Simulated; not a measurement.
## Electronic structure of W$_{12}$CSe$_{24}$ (cell charge +3, with a compensating background) (cell with a defect) in real space

```
W Se C
1.0
    -3.27901    5.67942    7.00564
    -3.27901   -5.67942    7.00564
     6.55802    0.00000    7.00564
W Se C
12 24 1
Cartesian
  -3.2434 0.0165 7.0207
  1.6479 2.8743 14.0257
  -1.6911 -2.8299 7.0197
  -0.0316 0.0083 7.0189
  0.0572 -0.0102 14.0257
  1.6205 -2.8312 14.0254
  -1.6336 2.8343 7.0213
  -1.6325 2.8290 14.0243
  6.3381 0.0207 7.0211
  -1.6338 -2.8182 14.0256
  -2.9819 -0.0870 14.0252
  3.2324 -0.0168 7.0187
  -1.6398 -0.9558 8.7241
  -3.2747 1.9208 8.7135
  0.0413 -3.7763 8.7241
  1.5948 -0.9523 8.7091
  1.6854 -0.9351 15.7215
  -3.3580 -3.7407 8.7578
  0.0036 1.9089 8.7119
  0.0223 1.8944 15.7037
  -1.6291 4.7776 8.6667
  3.2580 1.8780 8.7018
  -1.5027 -0.9858 15.7981
  4.8297 -0.9573 8.7650
  -1.5023 -0.9852 12.2512
  -3.2375 1.9012 12.3209
  -0.0198 -3.7995 12.3428
  1.6871 -0.9332 12.3329
  -4.9084 -0.9026 12.3805
  0.0038 1.9102 5.3303
  0.0244 1.8928 12.3454
  3.2009 -3.7409 12.2870
  1.5957 -0.9528 5.3257
  3.2845 1.9200 12.3330
  1.5521 4.7223 12.2835
  -1.6399 -0.9557 5.3141
  -4.8457 0.5280 14.0266
```

The program warned that a starting moment wasn't kept; spin-polarised, but the moments vanished.

Level of theory: DFT PBE+D3(BJ), scalar-relativistic, plane waves, PAW.

The density is the valence pseudo-density of a PAW calculation; it isn't the true density close to the nuclei.

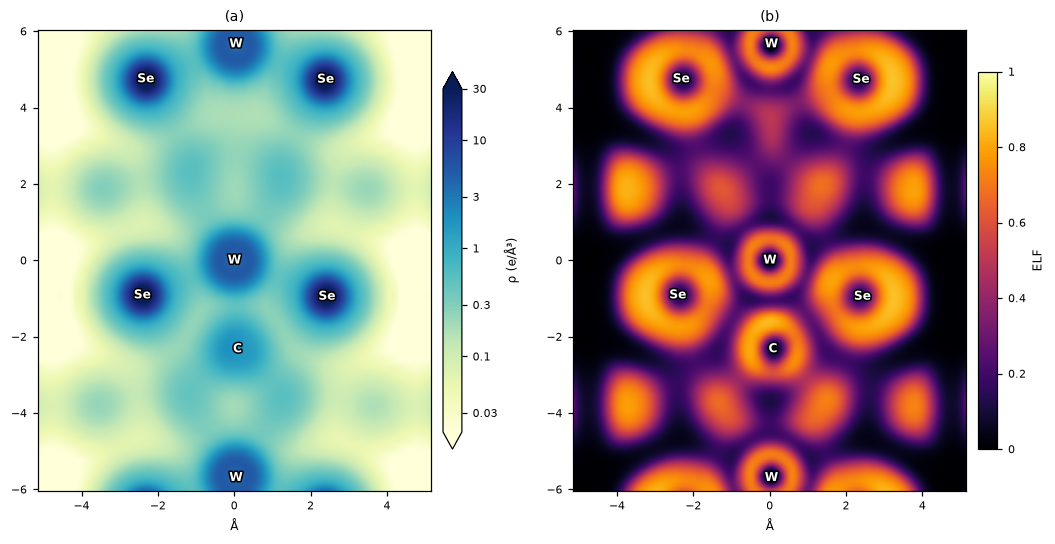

Figure 1. (a) valence electron density; (b) ELF on the (110) plane of the calculation cell.

Q: Describe what can be read from this map.

A: The plane passes through W, Se and C nuclei. W–Se (2.53 Å): ρ is about 0.55 e/Å³ halfway; the ELF is about 0.55 at the midpoint. W–Se (2.57 Å): ρ is about 0.52 e/Å³ halfway; the ELF is about 0.55 at the midpoint. W–Se (2.61 Å): ρ at the midpoint is about 0.49 e/Å³; the ELF is about 0.55 at the midpoint. Between the atoms the lowest density in this plane is 0.004 e/Å³. The features right at W lie inside the PAW spheres, where the map follows smoothed inner orbitals and isn't to be read closely.

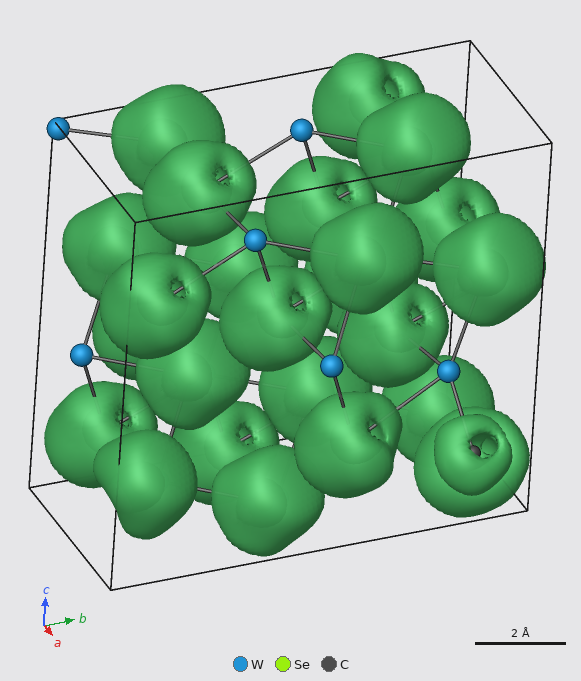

Figure 2. Isosurface of the ELF at 0.65 (green), seen slightly off an axis. Only the valence region is drawn (cores and ρ < 0.01 e/Å³ removed). Sticks mark near contacts.

Q: What do the ELF domains correspond to?

A: The ELF exceeds this value in one region wrapped around C (its valence shell) and 24 regions wrapped around Se (the valence shell of each), counted in one cell of 37 atoms. Any copies at cell faces, edges or corners count once. Along the contacts the grid gives the following. W–C (1.96 Å): the ELF peaks at about 0.90 in the valence shell of C, 0.6 Å from its nucleus, and is about 0.45 at the midpoint. C–Se (2.18 Å): the ELF peaks at about 0.70 between the atoms.

Q: Does the calculation make it a metal, or give it a gap?

A: It has no gap at the Fermi level in this calculation.

The PBE+D3(BJ) relaxation behind this (37 atoms in its input) took 23 min of wall time on 4 threads of Intel Xeon Platinum 8259CL (Skylake/Cascade Lake), with a peak memory of 5.4 GiB. Command: `dft run input.yaml --threads 4 --pin off --max-ram 10240MiB --backend cpu --events-out ev --progress --plain --runs-dir out`. The host was shared with other jobs. The program was a development build.
